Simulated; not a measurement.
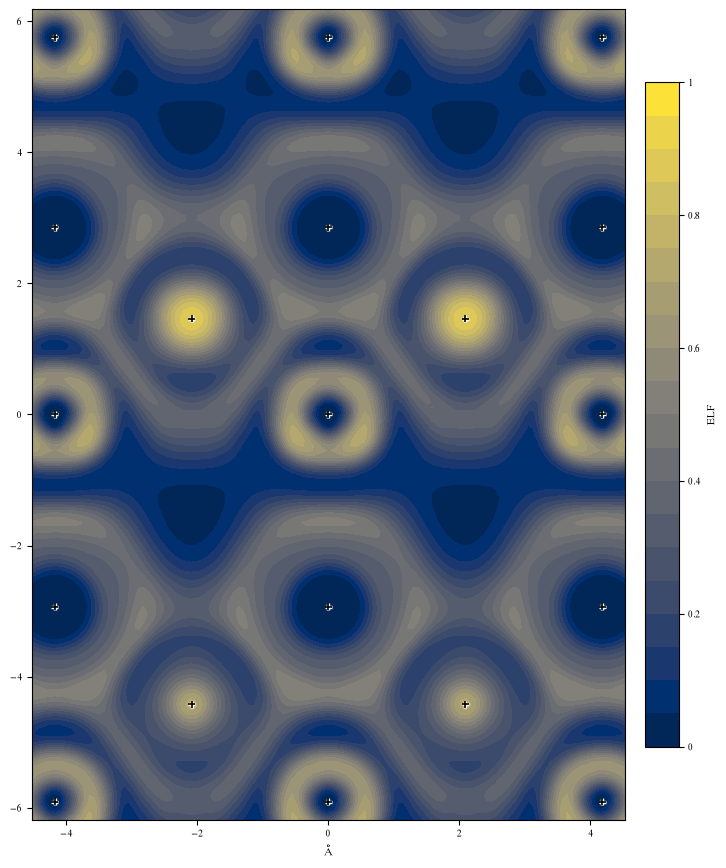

The electron localisation function on a plane through atoms (crosses mark nuclei in the plane).

These are results of DFT, PBE, plane waves, PAW, not measurements.

Candidates:
A. LiCl, a = 3.72 Å, b = 3.72 Å, c = 5.01 Å, α = 90.00°, β = 90.00°, γ = 90.00°. Space group I4/mmm; started from the rocksalt prototype, which need not be the ambient phase; changed on purpose from its base cell (epitaxial xy strain +3.0%).
B. Ti$_{2}$FeNiSb$_{2}$, a = 7.14 Å, b = 4.18 Å, c = 7.15 Å, α = 90.00°, β = 109.43°, γ = 90.00°. Space group Cm; a cell that goes back to a database of computed crystals (as listed there, or changed since), not necessarily the ambient phase; started from the database structure prototype, which need not be the ambient phase; changed on purpose from its base cell (uniaxial y strain -1.4%); computed pressure about 5 GPa in this cell; computed without spin polarisation.
C. Ga$_{4}$As$_{3}$P, a = 6.52 Å, b = 3.96 Å, c = 6.85 Å, α = 90.00°, β = 90.00°, γ = 90.00°. Space group Pm; started from the ordered alloy on wurtzite lattice prototype, which need not be the ambient phase; computed pressure about 3 GPa in this cell.

Which candidate gave the map?

Candidate B: Ti$_{2}$FeNiSb$_{2}$ on the (101) plane of the conventional cell, which holds Ti, Fe, Ni and Sb. Fe–Sb (2.51 Å): the ELF is about 0.40 at the midpoint. Ti–Ni (2.56 Å): the ELF is about 0.35 at the midpoint.

Wall-clock times: PBE single point (2 runs, 2 to 6 atoms), 0.65 to 31 s each; PBE band structure (8 atoms), 35 s. They ran on 4 threads of Arm Neoverse V1. Launch command of the longest: `dft run input.yaml --threads 4 --pin off --max-ram 6451MiB --backend cpu --events-out ev --progress --plain --runs-dir out`. This isn't a like-for-like benchmark. The hosts were shared, so the times are rough. The program was a development build.
